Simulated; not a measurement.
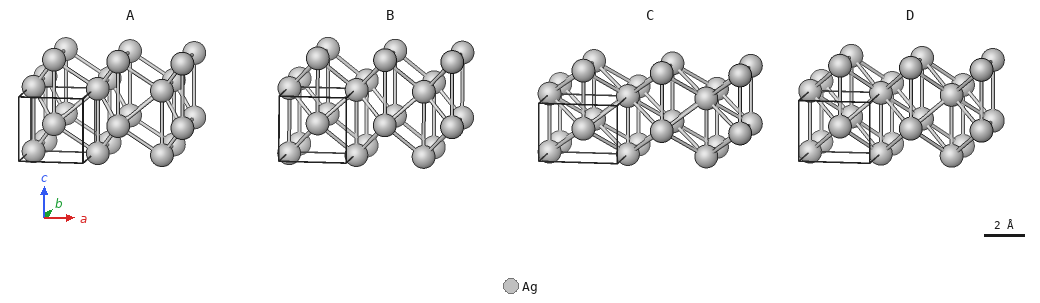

4 geometries from one relaxation of solid Ag (set up in P-1), in shuffled order. A ball-and-stick model of the cell of the calculation, repeated 3 × 2 × 2 with one cell outlined, seen slightly off an axis.

Case: all atoms moved at random, sigma 0.4 Å for each component; relaxed back.

Theory: DFT r2SCAN, scalar-relativistic, plane waves, PAW. Settings: plane-wave cutoff 500 eV; k-point mesh 10 × 10 × 10; occupations gaussian; smearing width 0.15 eV; no spin polarisation; cell and atoms relaxed; force threshold 0.01 eV/Å; at most 80 steps.

### Order the frames from highest to lowest energy.

A, B, D, C. They are steps 0, 2, 5, 11, at +4364 meV per atom, +606 meV per atom, +18.8 meV per atom relative to the last. The largest moves relative to the cell, 0.67 Å, are those of Ag atoms. The volume changes by −0.9 %, with a 3.269 → 3.991 Å (+22.1 %), b = c 3.269 → 2.945 Å (−9.9 %). Among the contacts that change: Ag–Ag 4.070 → 2.884 Å, Ag–Ag 3.931 → 2.885 Å, Ag–Ag 1.862 → 2.884 Å, Ag–Ag 2.140 → 2.885 Å. New near contacts form, among them: Ag–Ag (3.62 → 2.88 Å), Ag–Ag (3.93 → 2.88 Å), Ag–Ag (4.07 → 2.88 Å). The space group (tolerance 0.01 Å) goes from P-1 (No. 2) to I4/mmm (No. 139). Over 9 accepted moves (11 points after the start) the energy falls by 4364 meV per atom. The largest force component goes from 21 to 0.00021 eV/Å. Pressure: 112.72 GPa at the start and 0.02 GPa at the end. The SCF was repeated twice at an unchanged geometry on a basis and grid sized afresh for the cell, which shifted the energy by 1.9 meV per atom at most. The run took 5 min on 2 threads of Arm Neoverse V1, with other jobs on the host, peak memory 0.73 GiB.
